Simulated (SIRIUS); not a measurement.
## Energy of Lu along an even scaling of the cell

System: Lu (1 atom in the cell).
Method: Kohn-Sham DFT of a periodic cell, PBE, dojo-sr-pbe-0.4.1-standard, no spin polarisation (SIRIUS 7.10.0).

The 7 runs differ only in the geometry, by an even scaling of the cell at fixed fractional positions. The structure derives from a Materials Project entry.

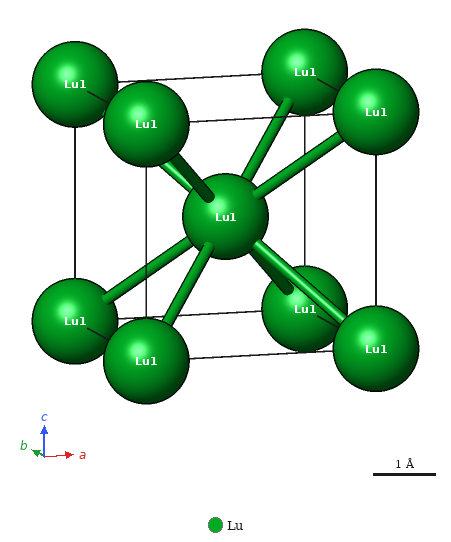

Figure 1. The structure of run 4 (ball-and-stick view of the cell 2 times as large as that of the calculation, set on its symmetry axes, seen at an oblique angle; atoms are numbered from 1 in the order of the input).

**Input of run 4**
```
{
  "control": {
    "processing_unit": "cpu",
    "verbosity": 2,
    "num_bands_to_print": 20,
    "print_forces": true,
    "print_stress": true
  },
  "parameters": {
    "electronic_structure_method": "pseudopotential",
    "xc_functionals": ["XC_GGA_X_PBE", "XC_GGA_C_PBE"],
    "gk_cutoff": 10.0,
    "pw_cutoff": 20.0,
    "ngridk": [10, 10, 10],
    "shiftk": [0, 0, 0],
    "smearing": "fermi_dirac",
    "smearing_width": 0.0018374661,
    "num_bands": 20,
    "num_mag_dims": 0,
    "num_dft_iter": 100,
    "energy_tol": 1e-08,
    "density_tol": 1e-06
  },
  "iterative_solver": {
    "type": "davidson",
    "min_tolerance": 1e-09,
    "tolerance_scale": [0.1, 0.25]
  },
  "mixer": {
    "type": "anderson",
    "beta": 0.7,
    "max_history": 8
  },
  "settings": {
    "tol_ne": 1e-10,
    "pseudo_grid_cutoff": 6.5
  },
  "unit_cell": {
    "lattice_vectors": [
      [-3.692727253816, 3.692727253816, 3.692727253816],
      [3.692727253816, -3.692727253816, 3.692727253816],
      [3.692727253816, 3.692727253816, -3.692727253816]
    ],
    "atom_coordinate_units": "lattice",
    "atom_types": ["Lu"],
    "atom_files": {
      "Lu": "Lu.json"
    },
    "atoms": {
      "Lu": [
        [0.0, 0.0, 0.0]
      ]
    }
  }
}
```

Command:
```bash
upf_to_json Lu.upf
OMP_NUM_THREADS=1 sirius.scf --input=sirius.json --output=out.json --task=0
```

Lattice vectors (Å) and fractional positions of run 4:
```
  -1.954107    1.954107    1.954107
   1.954107   -1.954107    1.954107
   1.954107    1.954107   -1.954107
Lu  0.000000  0.000000  0.000000
```

Run 3 differs from it as follows:
```diff
-      [-3.692727253816, 3.692727253816, 3.692727253816],
-      [3.692727253816, -3.692727253816, 3.692727253816],
-      [3.692727253816, 3.692727253816, -3.692727253816]
+      [-3.667943102629, 3.667943102629, 3.667943102629],
+      [3.667943102629, -3.667943102629, 3.667943102629],
+      [3.667943102629, 3.667943102629, -3.667943102629]
```

**Results, with one run withheld**

```csv
run,volume per atom (Å³),"free energy per atom, from the lowest run given (meV)",pressure (GPa)
1,28.056,11.03,2.51
2,28.653,3.68,1.45
3,29.250,?,?
4,29.847,0.00,−0.40
5,30.444,3.04,−1.21
6,31.041,8.94,−1.94
7,31.638,17.46,−2.63
```

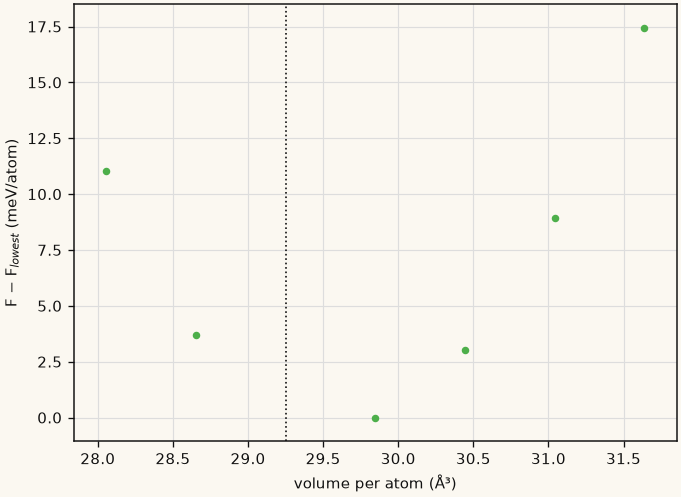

Figure 2. Free energy per atom of the runs given; the dotted line marks run 3.

Estimate the energy of run 3 from the others.

A cubic polynomial in V^(−2/3) (the Birch–Murnaghan form), fitted to the 6 runs given, misses them by under 0.01 meV per atom. With x = V^(−2/3) − 0.10380 Å⁻², it reads F = 0.15612 − 1302.4 x + 8.3222e+05 x² − 1.6349e+06 x³ (meV per atom). At run 3 it gives 0.11 meV per atom, and the run itself gives 0.11. The slope of the fit gives a pressure −dF/dV of 0.48 GPa there, and the run prints 0.48 GPa. The fit has its minimum at 29.567 Å³ per atom, where V d²F/dV² gives 43.6 GPa: the bulk modulus at this level, since symmetry fixes the shape and the positions.

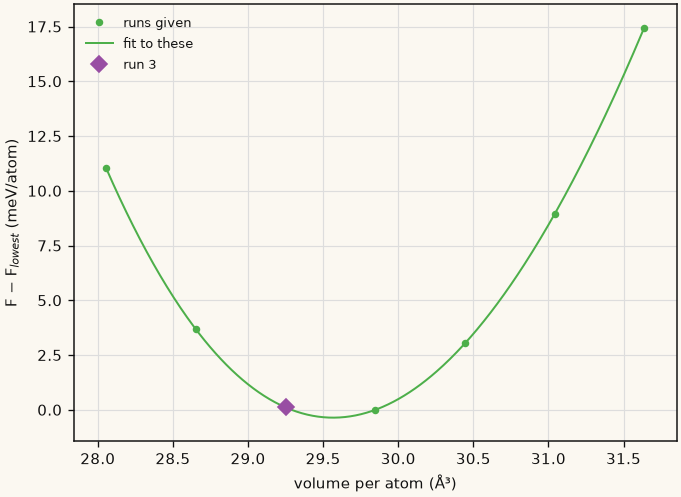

Figure 3. The fit and the withheld run.

**Some lines of the output (run 3)**
```
[...]
[find] Total energy                   :    -246.48184290 (Ha),    -492.96368579 (Ry)
[find] Free energy (E-TS)             :    -246.48252957 (Ha),    -492.96505915 (Ry)
[find] Efermi                         :       0.54195791
[find] Total energy                   :    -246.48184299 (Ha),    -492.96368599 (Ry)
[find] Free energy (E-TS)             :    -246.48252963 (Ha),    -492.96505927 (Ry)
[find] Efermi                         :       0.54196245
[find] Total energy                   :    -246.48184300 (Ha),    -492.96368600 (Ry)
[find] Free energy (E-TS)             :    -246.48252962 (Ha),    -492.96505925 (Ry)
[find] Efermi                         :       0.54196382
[find] Efermi                         :       0.54196335
[find] Efermi                         :       0.54196278
[find] Total energy                   :    -246.48184300 (Ha),    -492.96368599 (Ry)
[find] Free energy (E-TS)             :    -246.48252963 (Ha),    -492.96505925 (Ry)
[find] Efermi                         :       0.54196314
```

Run times: 7 timed runs behind this (PBE single point) took 85 s to 2.5 min of wall time each (median 88 s), on one thread of Arm Neoverse V1. The hosts were shared with other jobs.
